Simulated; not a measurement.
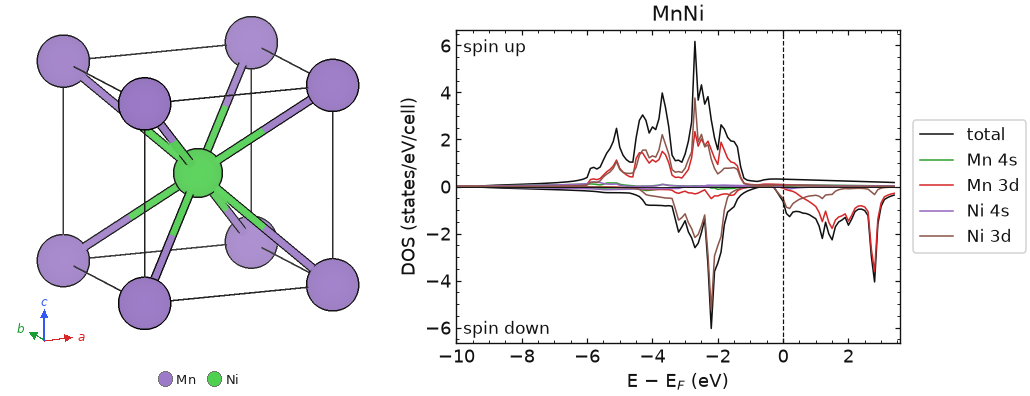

Describe the figure.

Density of states of MnNi, space group P4/mmm, 2 atoms in the cell, beside the structure. Level of theory: DFT r2SCAN, scalar-relativistic, plane waves, PAW, spin-polarised, 16×16×12 k mesh, 500 eV cutoff, Gaussian smearing of 0.1 eV. Energies are counted from the Fermi level. The partial curves are projected on Löwdin-orthogonalised atomic shells. Spin-down states are drawn negative.

It is a metal. The density of states at the Fermi level isn't well fixed here: it changes fast, and within 0.3 eV it runs from 0.32 to 1.6 per eV and cell. The two spin channels differ: the cell has a net moment of 4.8 μB, with spin up in the majority. Over the range shown, the centre of the Mn 3d weight lies 1.2 eV below the Fermi level, and about 55 % of the shell is filled.

The run may have settled in a state above the lowest, so this need not be the ground state.

Time and hardware: the run behind this (2 atoms in its input, 2 SCF iterations) took 2 min (wall time) on one thread (processor not recorded). The program was a development build.
